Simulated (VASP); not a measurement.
**Energy of HgTe along an even scaling of the cell**

System: HgTe (P3₁21, 6 atoms in the cell).
Method: Kohn-Sham DFT of a periodic cell, PBEsol, VASP PAW PBE potentials, recommended, no spin polarisation (VASP 6.6.1).

The 7 runs differ only in the geometry, by an even scaling of the cell at fixed fractional positions. The structure derives from a Materials Project entry.

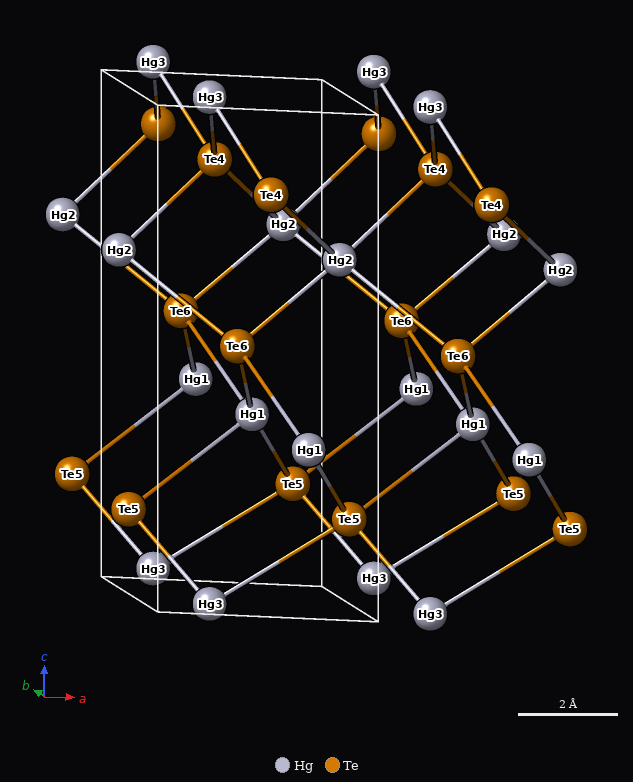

Figure 1. The structure of run 4 (ball-and-stick view of the cell of the calculation, repeated 2 × 2 × 1, seen slightly off an axis; atoms are numbered from 1 in the order of the input). An atom can appear more than once, as a periodic image.

**INCAR of run 4**
```
SYSTEM = HgTe
PREC = Accurate
ENCUT = 520
EDIFF = 1E-7
ISMEAR = -1
SIGMA = 0.05
LREAL = .False.
LASPH = .True.
NELM = 60
ALGO = Normal
ISIF = 2
LWAVE = .False.
LCHARG = .True.
GGA = PS
LVHAR = .True.
NBANDS = 36
KPAR = 2
```

**KPOINTS of run 4**
```
regular mesh
0
Gamma
  7 7 3
  0 0 0
```

**POSCAR of run 4**
```
HgTe
1.0
    4.6554375016      0.0000000000      0.0000000000
   -2.3277187508      4.0317271421      0.0000000000
    0.0000000000      0.0000000000     10.4231886400
Hg Te
3 3
Direct
    0.6838584700      0.0000000000      0.3333333333
    0.0000000000      0.6838584700      0.6666666667
    0.3161415300      0.3161415300      0.0000000000
    0.5144290500      0.0000000000      0.8333333333
    0.0000000000      0.5144290500      0.1666666667
    0.4855709500      0.4855709500      0.5000000000
```

Command:
```bash
cat potpaw_PBE.64/Hg/POTCAR potpaw_PBE.64/Te/POTCAR > POTCAR
mpirun -np 2 vasp_std > vasp.out
```

Run 5 has the same physical settings and fractional positions; its lattice vectors (Å) are:
```
   4.686269    0.000000    0.000000
  -2.343135    4.058428    0.000000
   0.000000    0.000000   10.492218
```

**Results, with one run withheld**

```tsv
run	volume per atom (Å³)	free energy per atom, from the lowest run given (meV)	pressure (GPa)	gap on the mesh (eV)
1	30.650	3.17	1.28	0.72
2	31.302	0.00	0.22	0.69
3	31.954	0.91	−0.72	0.65
4	32.606	5.40	−1.55	0.62
5	33.258	?	?	?
6	33.911	23.43	−2.90	0.56
7	34.563	36.24	−3.45	0.54
```

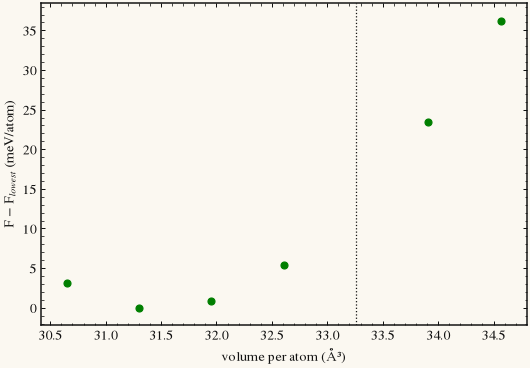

Figure 2. Free energy per atom of the runs given; the dotted line marks run 5.

Fit the runs given and predict run 5.

A cubic polynomial in V^(−2/3) (the Birch–Murnaghan form), fitted to the 6 runs given, misses them by under 0.01 meV per atom. With x = V^(−2/3) − 0.09829 Å⁻², it reads F = 4.0355 − 4080.7 x + 9.8556e+05 x² + 6.4481e+06 x³ (meV per atom). At run 5 it gives 13.03 meV per atom, and the run itself gives 13.03. The slope of the fit gives a pressure −dF/dV of −2.23 GPa there, and the run prints −2.27 GPa. The fit has its minimum at 31.472 Å³ per atom, where V d²F/dV² gives 46.7 GPa. Cell shape and fractional positions are held, so this is the stiffness under even scaling; the relaxed bulk modulus wasn't computed. The gap on the mesh goes, without turning, from 0.72 eV in run 1 to 0.54 eV in run 7; run 5 has 0.59 eV. These are gaps of this functional on this mesh, which can miss the band edges; they aren't the measured gap.

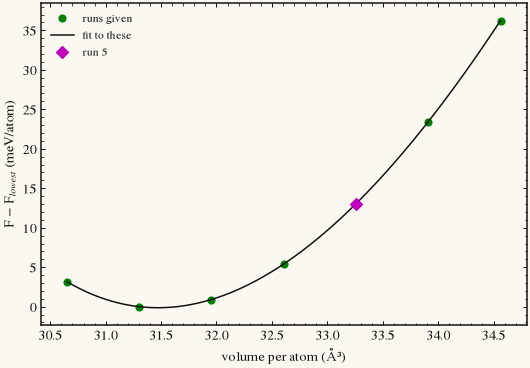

Figure 3. The fit and the withheld run.

**OSZICAR and lines of OUTCAR (run 5)**
```
N       E                     dE             d eps       ncg     rms          rms(c)
DAV:   1     0.345892550320E+03    0.34589E+03   -0.23482E+04  1440   0.130E+03
DAV:   2     0.741778466696E+01   -0.33847E+03   -0.32631E+03  1532   0.296E+02
DAV:   3    -0.131942372312E+02   -0.20612E+02   -0.20403E+02  1704   0.708E+01
DAV:   4    -0.135035644972E+02   -0.30933E+00   -0.30883E+00  1712   0.766E+00
DAV:   5    -0.135079605440E+02   -0.43960E-02   -0.43960E-02  1648   0.953E-01    0.113E+01
DAV:   6    -0.127593611275E+02    0.74860E+00   -0.19491E+00  1504   0.114E+01    0.916E+00
DAV:   7    -0.127346647995E+02    0.24696E-01   -0.49144E-01  1564   0.294E+00    0.334E+00
DAV:   8    -0.127272471111E+02    0.74177E-02   -0.49225E-02  1520   0.170E+00    0.871E-01
DAV:   9    -0.127265361027E+02    0.71101E-03   -0.66402E-03  1532   0.616E-01    0.193E-01
DAV:  10    -0.127264023470E+02    0.13376E-03   -0.58373E-04  1536   0.206E-01    0.901E-02
DAV:  11    -0.127264332348E+02   -0.30888E-04   -0.38163E-04  1548   0.120E-01    0.758E-02
DAV:  12    -0.127264169447E+02    0.16290E-04   -0.60777E-05  1476   0.522E-02    0.512E-02
DAV:  13    -0.127264180163E+02   -0.10716E-05   -0.29741E-06  1580   0.803E-03    0.610E-02
DAV:  14    -0.127264163111E+02    0.17053E-05   -0.17932E-05  1456   0.273E-02    0.440E-02
DAV:  15    -0.127264158893E+02    0.42173E-06   -0.20764E-06  1460   0.731E-03    0.264E-02
DAV:  16    -0.127264156664E+02    0.22292E-06   -0.73749E-07  1312   0.426E-03    0.887E-03
DAV:  17    -0.127264156482E+02    0.18189E-07   -0.11443E-07   844   0.141E-03
   1 F= -.12726416E+02 E0= -.12726391E+02  d E =-.483187E-04
[... from OUTCAR:]
  free energy    TOTEN  =       -12.72641565 eV
  energy without entropy =      -12.72636733  energy(sigma->0) =      -12.72639149
 E-fermi :   3.1990     XC(G=0):  -9.1970     alpha+bet : -7.7389
  free  energy   TOTEN  =       -12.7264156482 eV
  energy  without entropy=      -12.7263673295  energy(sigma->0) =      -12.72639149
```

Notes: Spin–orbit coupling is left out, which matters for Hg.

Wall times with 6 atoms in the input: PBEsol single point, 43 s; PBEsol equation of state (6 runs), 38 to 53 s each. They ran on 2 MPI ranks of Intel Xeon 6975P-C (Granite Rapids). This isn't a like-for-like benchmark. The hosts were shared with other jobs.
